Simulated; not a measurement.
# Run report: MgO, molecular dynamics (part 5 of 5)

MgO (Fm-3m, 16 atoms in the cell); DFT PBEsol, scalar-relativistic, plane waves, PAW, no spin polarisation; cutoff 420 eV, 2×2×2 k-mesh, Fermi–Dirac smearing of 0.05 eV. The structure derives from an entry of the Crystallography Open Database. It belongs to a series of runs on one base structure; here: dynamics from the start.

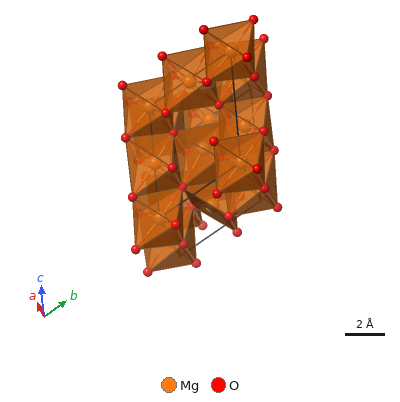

*The geometry at step 174 of the log (polyhedral view of the cell of the calculation, seen at an oblique angle; polyhedra are completed across the faces of the cell).*

**Trajectory as extended XYZ, continued**
```
16
Lattice="0.0000 4.2181 4.2181 4.2181 0.0000 4.2181 4.2181 4.2181 0.0000" Properties=species:S:1:pos:R:3:forces:R:3 step=155 time_fs=232.5 energy=-19804.46192 temperature=1166.4
Mg   -0.2119   -0.0975    0.1027    0.7464   0.4095  -0.6543
O     2.0581    2.2376    2.2083    0.8606  -1.5989  -0.9068
Mg    2.0004    2.0879   -0.0566    1.1365   0.4424   0.1103
O     4.2192    4.1436    2.1831    0.0594  -0.1357  -1.5539
Mg    2.2795    0.0044    1.9830   -1.6962   0.3151   1.4139
O     4.4214    1.7856    4.3048   -2.5247   1.3974  -0.4235
Mg    4.1384    2.0359    2.0108    0.4570   0.9306   1.7227
O     6.1973    4.2832    4.2516    1.0539  -0.6185   0.1304
Mg   -0.0094    2.0650    2.0239    0.8086   0.3933   0.4185
O     2.3738    4.1716    4.2375   -1.4854   0.5559   0.0716
Mg    2.0535    4.1793    2.1485   -0.0758   0.5184   0.1725
O     4.3215    6.3303    4.1458   -1.3374   1.7567   0.9764
Mg    2.0897    2.2057    4.3539    0.9176  -0.8825  -1.5351
O     4.2086    4.2793    6.4246    0.3500  -0.5248  -0.6131
Mg    4.2325    4.4820    4.0717    1.1204  -2.5604   0.6925
O     6.4002    6.3762    6.3454   -0.3908  -0.3984  -0.0221
16
Lattice="0.0000 4.2181 4.2181 4.2181 0.0000 4.2181 4.2181 4.2181 0.0000" Properties=species:S:1:pos:R:3:forces:R:3 step=159 time_fs=238.5 energy=-19804.38492 temperature=1128.1
Mg   -0.1705   -0.1285    0.0911    0.5163   1.1229  -0.7296
O     2.0612    2.2529    2.2357    0.3588  -1.6318  -0.8398
Mg    1.9940    2.0801   -0.0463    1.8786   0.3766   0.3022
O     4.1349    4.1406    2.2274    0.8345  -0.0318  -2.4687
Mg    2.2253   -0.0370    1.9747   -0.9382   0.5481   1.3424
O     4.4489    1.8035    4.3143   -3.4037   0.7444  -0.0927
Mg    4.1810    2.0594    2.0668   -0.0289   0.5231   1.4511
O     6.2191    4.2619    4.1701    0.9810  -0.2791   0.4972
Mg    0.0025    2.0804    2.0773    0.4502   0.5900  -0.3924
O     2.3636    4.1696    4.2410   -1.5187   0.2623   0.0525
Mg    2.0762    4.1833    2.1225   -0.4838   0.5996   0.3260
O     4.2160    6.3332    4.1987   -0.1732   2.5022   0.5369
Mg    2.1310    2.1834    4.3014    0.7943  -0.6133  -0.8952
O     4.1577    4.3229    6.3481    0.9665  -1.1300  -0.0180
Mg    4.2798    4.5462    4.0402    0.0402  -3.6507   1.8271
O     6.3759    6.3159    6.3811   -0.2740   0.0676  -0.8989
16
Lattice="0.0000 4.2181 4.2181 4.2181 0.0000 4.2181 4.2181 4.2181 0.0000" Properties=species:S:1:pos:R:3:forces:R:3 step=163 time_fs=244.5 energy=-19804.63583 temperature=1256.3
Mg   -0.1216   -0.1434    0.0694    0.3865   1.7688  -0.6311
O     2.0719    2.2336    2.2448   -0.2082  -1.2451  -0.8420
Mg    2.0127    2.0773   -0.0316    1.1981   0.0512   0.5409
O     4.0689    4.1374    2.2205    1.6669   0.2951  -2.0013
Mg    2.1579   -0.0707    1.9852   -0.0274   0.6309   0.9267
O     4.4058    1.8386    4.3211   -2.5058   0.6448  -0.1394
Mg    4.2233    2.0900    2.1431   -0.4416  -0.0679   0.7688
O     6.2613    4.2345    4.0992    0.4319   0.0632   0.7545
Mg    0.0207    2.1041    2.1255   -0.0734   0.6795  -0.9244
O     2.3204    4.1732    4.2455   -1.4654  -0.0002  -0.0552
Mg    2.0921    4.1955    2.1010   -0.8189   0.3196   0.4060
O     4.1065    6.3858    4.2627    0.7975   0.7921  -0.2414
Mg    2.1840    2.1526    4.2365    0.8222  -0.1866  -0.0194
O     4.1271    4.3427    6.2708    1.2122  -1.3558   0.3871
Mg    4.3279    4.5605    4.0340   -0.8741  -2.9743   2.2988
O     6.3457    6.2571    6.3982   -0.1006   0.5845  -1.2285
16
Lattice="0.0000 4.2181 4.2181 4.2181 0.0000 4.2181 4.2181 4.2181 0.0000" Properties=species:S:1:pos:R:3:forces:R:3 step=167 time_fs=250.5 energy=-19804.80585 temperature=1343.6
Mg   -0.0671   -0.1335    0.0387    0.3385   2.0611  -0.3823
O     2.0784    2.1875    2.2354   -0.5829  -0.6550  -0.9055
Mg    2.0479    2.0754   -0.0093    0.0090  -0.2085   0.5968
O     4.0385    4.1405    2.1718    2.1816   0.6294  -0.6438
Mg    2.0899   -0.0955    2.0086    0.6926   0.6214   0.2578
O     4.3098    1.8879    4.3246   -0.7393   0.6954  -0.3375
Mg    4.2594    2.1198    2.2299   -0.7982  -0.5968  -0.3345
O     6.3125    4.2084    4.0447   -0.3381   0.3223   0.9915
Mg    0.0378    2.1372    2.1609   -0.5684   0.5238  -1.0780
O     2.2457    4.1771    4.2487   -1.2545  -0.1483  -0.2280
Mg    2.0966    4.2120    2.0853   -0.8458  -0.1233   0.3790
O     4.0142    6.4548    4.3215    1.7438  -1.3700  -0.9438
Mg    2.2482    2.1191    4.1712    0.4533   0.2010   0.8753
O     4.1224    4.3336    6.2019    1.1951  -1.2171   0.7092
Mg    4.3637    4.5328    4.0598   -1.5647  -1.7977   2.0164
O     6.3134    6.2109    6.3896    0.0781   1.0623  -0.9726
16
Lattice="0.0000 4.2181 4.2181 4.2181 0.0000 4.2181 4.2181 4.2181 0.0000" Properties=species:S:1:pos:R:3:forces:R:3 step=171 time_fs=256.5 energy=-19804.64104 temperature=1258.6
Mg   -0.0079   -0.0953    0.0027    0.0884   1.3400   0.0037
O     2.0730    2.1273    2.2067   -0.5942  -0.0585  -0.8001
Mg    2.0839    2.0708    0.0212   -0.7137  -0.2634   0.4276
O     4.0540    4.1568    2.1089    1.8892   0.6816   0.6353
Mg    2.0313   -0.1115    2.0357    1.0061   0.5755  -0.4153
O     4.1981    1.9520    4.3212    1.3539   0.5801  -0.3571
Mg    4.2843    2.1415    2.3115   -0.9834  -0.7447  -1.7070
O     6.3567    4.1890    4.0117   -0.9281   0.4512   1.2237
Mg    0.0470    2.1774    2.1812   -0.8899   0.0667  -0.8694
O     2.1443    4.1779    4.2469   -0.7181  -0.1481  -0.4199
Mg    2.0896    4.2270    2.0748   -0.3567  -0.4551   0.2642
O     3.9595    6.4968    4.3605    2.5131  -2.1106  -1.3265
Mg    2.3175    2.0883    4.1181   -1.1664   0.4601   1.4007
O     4.1433    4.2984    6.1485    0.9512  -0.8699   1.1298
Mg    4.3778    4.4790    4.1138   -1.7064  -0.8297   1.2284
O     6.2827    6.1875    6.3605    0.2550   1.3249  -0.4182
16
Lattice="0.0000 4.2181 4.2181 4.2181 0.0000 4.2181 4.2181 4.2181 0.0000" Properties=species:S:1:pos:R:3:forces:R:3 step=174 time_fs=261.0 energy=-19804.33245 temperature=1099.9
Mg    0.0373   -0.0536   -0.0245   -0.5159   0.3335   0.3645
O     2.0605    2.0805    2.1738   -0.3422   0.3351  -0.4916
Mg    2.1049    2.0649    0.0482   -0.7999  -0.1708   0.2242
O     4.0927    4.1786    2.0691    1.1708   0.5202   1.2520
Mg    1.9964   -0.1180    2.0528    1.0229   0.5351  -0.7279
O     4.1313    2.0085    4.3136    3.1813   0.4306  -0.1740
Mg    4.2939    2.1510    2.3579   -0.9356  -0.5859  -2.7026
O     6.3775    4.1807    4.0040   -1.0617   0.4558   1.3316
Mg    0.0458    2.2085    2.1883   -0.9832  -0.4587  -0.5553
O     2.0577    4.1765    4.2398    0.1091  -0.0604  -0.5426
Mg    2.0806    4.2342    2.0696    0.2024  -0.5093   0.1395
O     3.9532    6.4993    4.3713    2.7142  -1.9144  -1.4514
Mg    2.3595    2.0692    4.0909   -3.2855   0.5067   1.4018
O     4.1727    4.2593    6.1241    0.6202  -0.4778   1.5659
Mg    4.3726    4.4302    4.1664   -1.4848  -0.2090   0.3809
O     6.2631    6.1883    6.3319    0.3880   1.2692  -0.0150
16
Lattice="0.0000 4.2181 4.2181 4.2181 0.0000 4.2181 4.2181 4.2181 0.0000" Properties=species:S:1:pos:R:3:forces:R:3 step=178 time_fs=267.0 energy=-19804.03039 temperature=945.2
Mg    0.0893    0.0049   -0.0558   -2.0706  -0.7871   0.7721
O     2.0385    2.0251    2.1217    0.2326   0.7484   0.1558
Mg    2.1235    2.0553    0.0865   -0.3945   0.1005  -0.1702
O     4.1643    4.2169    2.0399   -0.1245   0.1513   1.5123
Mg    1.9627   -0.1201    2.0665    1.0106   0.4676  -0.7413
O     4.1038    2.0918    4.3005    3.9300   0.2695  -0.0401
Mg    4.2954    2.1567    2.3852   -0.7016  -0.2275  -3.5448
O     6.3857    4.1781    4.0190   -0.8121   0.3779   1.2801
Mg    0.0321    2.2433    2.1912   -0.9168  -1.3300  -0.1148
O     1.9477    4.1738    4.2200    2.0525   0.0659  -0.5940
Mg    2.0719    4.2378    2.0641    0.8396  -0.3179  -0.0168
O     3.9949    6.4672    4.3584    2.1428  -1.4289  -1.3641
Mg    2.3727    2.0498    4.0718   -4.8336   0.3299   1.2711
O     4.2228    4.1995    6.1224    0.0559   0.3147   2.1342
Mg    4.3476    4.3630    4.2399   -0.9903   0.3858  -0.8828
O     6.2447    6.2128    6.2941    0.5800   0.8799   0.3433
16
Lattice="0.0000 4.2181 4.2181 4.2181 0.0000 4.2181 4.2181 4.2181 0.0000" Properties=species:S:1:pos:R:3:forces:R:3 step=182 time_fs=273.0 energy=-19804.27720 temperature=1072.1
Mg    0.1117    0.0531   -0.0763   -3.4449  -1.1904   0.9493
O     2.0216    1.9857    2.0732    0.8541   0.9803   0.8870
Mg    2.1366    2.0471    0.1222    0.0979   0.3800  -0.8012
O     4.2332    4.2584    2.0425   -1.4063  -0.2428   1.1825
Mg    1.9437   -0.1156    2.0701    1.1644   0.3893  -0.4085
O     4.1557    2.1803    4.2857    1.6430  -0.2681  -0.3381
Mg    4.2868    2.1591    2.3629   -0.4729   0.0285  -3.4084
O     6.3767    4.1836    4.0613   -0.2694   0.2431   0.9948
Mg    0.0055    2.2591    2.1922   -0.6671  -2.1298   0.0971
O     1.8824    4.1722    4.1877    3.9245   0.0869  -0.4143
Mg    2.0748    4.2370    2.0585    1.1233  -0.0225  -0.0585
O     4.0822    6.4041    4.3166    0.9978  -0.9121  -0.8962
Mg    2.3208    2.0354    4.0711   -3.3000   0.3352   1.2862
O     4.2740    4.1469    6.1659   -0.4972   1.3158   2.0988
Mg    4.3085    4.3009    4.3013   -0.5107   0.6537  -1.6485
O     6.2389    6.2561    6.2633    0.7636   0.3529   0.4779
16
Lattice="0.0000 4.2181 4.2181 4.2181 0.0000 4.2181 4.2181 4.2181 0.0000" Properties=species:S:1:pos:R:3:forces:R:3 step=186 time_fs=279.0 energy=-19804.91885 temperature=1402.0
Mg    0.0879    0.0849   -0.0835   -2.4501  -1.0629   0.9317
O     2.0229    1.9671    2.0435    1.2760   0.9870   1.3798
Mg    2.1506    2.0441    0.1463    0.1969   0.4976  -1.4656
O     4.2726    4.2947    2.0702   -2.0827  -0.5736   0.4583
Mg    1.9413   -0.1054    2.0678    1.2778   0.3751  -0.0232
O     4.2442    2.2620    4.2637   -0.3705  -1.3129  -0.5524
Mg    4.2714    2.1617    2.2929   -0.2761   0.0628  -2.3258
O     6.3620    4.1944    4.1250    0.3188   0.0649   0.5688
Mg   -0.0305    2.2453    2.1940   -0.2490  -2.2175  -0.1157
O     1.8978    4.1726    4.1468    3.3728   0.1576   0.0451
Mg    2.0932    4.2357    2.0524    0.9900   0.1493   0.0847
O     4.1913    6.3215    4.2559   -0.0961  -0.2453  -0.0954
Mg    2.2216    2.0261    4.0884   -1.6112   0.5777   0.9991
O     4.3147    4.1220    6.2534   -0.9545   1.8396   1.1638
Mg    4.2620    4.2480    4.3402   -0.1571   0.7913  -1.5455
O     6.2494    6.3072    6.2427    0.8150  -0.0907   0.4922
16
Lattice="0.0000 4.2181 4.2181 4.2181 0.0000 4.2181 4.2181 4.2181 0.0000" Properties=species:S:1:pos:R:3:forces:R:3 step=190 time_fs=285.0 energy=-19805.39377 temperature=1645.6
Mg    0.0301    0.1019   -0.0775   -0.4650  -0.5513   0.8184
O     2.0513    1.9696    2.0426    1.3225   0.8000   1.2319
Mg    2.1669    2.0481    0.1501   -0.1521   0.4480  -1.6937
O     4.2686    4.3187    2.1076   -1.7002  -0.8531  -0.3939
Mg    1.9567   -0.0897    2.0651    1.0199   0.4902   0.2688
O     4.3270    2.3153    4.2304   -1.0801  -2.3229  -0.4014
Mg    4.2521    2.1649    2.1903   -0.0476  -0.0822  -0.7770
O     6.3539    4.2065    4.2009    0.7006  -0.1236   0.0578
Mg   -0.0698    2.2010    2.1940    0.3314  -1.3095  -0.6009
O     1.9842    4.1765    4.1075    1.5527   0.2718   0.7459
Mg    2.1254    4.2363    2.0476    0.4702   0.1167   0.3960
O     4.2983    6.2337    4.1933   -1.2809   0.5417   0.8005
Mg    2.0990    2.0249    4.1197   -0.1327   0.7180   0.4101
O     4.3349    4.1353    6.3653   -1.2045   1.3832  -0.2302
Mg    4.2130    4.2064    4.3574    0.0664   0.8464  -1.0975
O     6.2771    6.3566    6.2327    0.5994  -0.3736   0.4652
```

The run was set up as follows.

**Input**
```yaml
accuracy: low
crystal:
  lattice:
    - [0.0, 4.2181, 4.2181]
    - [4.2181, 0.0, 4.2181]
    - [4.2181, 4.2181, 0.0]
  atoms:
    - { symbol: Mg, position: [0.0, 0.0, 0.0] }
    - { symbol: O, position: [0.25, 0.25, 0.25] }
    - { symbol: Mg, position: [0.0, 0.0, 0.5] }
    - { symbol: O, position: [0.25, 0.25, 0.75] }
    - { symbol: Mg, position: [0.0, 0.5, 0.0] }
    - { symbol: O, position: [0.25, 0.75, 0.25] }
    - { symbol: Mg, position: [0.0, 0.5, 0.5] }
    - { symbol: O, position: [0.25, 0.75, 0.75] }
    - { symbol: Mg, position: [0.5, 0.0, 0.0] }
    - { symbol: O, position: [0.75, 0.25, 0.25] }
    - { symbol: Mg, position: [0.5, 0.0, 0.5] }
    - { symbol: O, position: [0.75, 0.25, 0.75] }
    - { symbol: Mg, position: [0.5, 0.5, 0.0] }
    - { symbol: O, position: [0.75, 0.75, 0.25] }
    - { symbol: Mg, position: [0.5, 0.5, 0.5] }
    - { symbol: O, position: [0.75, 0.75, 0.75] }
basis:
  ecutwfc: 420.0
kpoints:
  mp_grid: { grid: [2, 2, 2] }
hamiltonian:
  xc: pbesol
scf:
  occupations: { method: fermi_dirac, width: 0.05 }
  lower_state_search: "off"
md:
  timestep: 1.5
  n_steps: 190
  ensemble: nve
  temperature: 2400.0
  initial_velocities: maxwell_boltzmann
  seed: 825356
```

Command:
```bash
dft run input.yaml --threads 1 --pin off --max-ram 3072MiB --backend cpu --events-out ev --progress --plain --runs-dir out
```

**Summary**

```tsv
quantity	value
outcome	finished
mean temperature over the second half	1204 K
trajectory	190 steps, 285 fs
ensemble	nve
temperature in the input	2400.0 K
time step	1.5 fs
space group of the start (tolerance 0.01 Å)	Fm-3m (225)
electrons treated	128
potential energy (free energy of the electrons) (last step)	−19805.3938 eV
Fermi energy (last step)	10.250 eV
largest force (length of the vector) (last step)	2.593 eV/Å
hardware	1 thread of Intel Xeon @ 2.90GHz (Ice Lake), 16 GiB of memory available, shared host
wall time	6.7 min
peak memory	0.55 GiB
```

**Remarks**

The input asks for low accuracy. The k-point mesh may be coarse for a cell of this size, so the results may not be converged. So short a trajectory is not equilibrated.
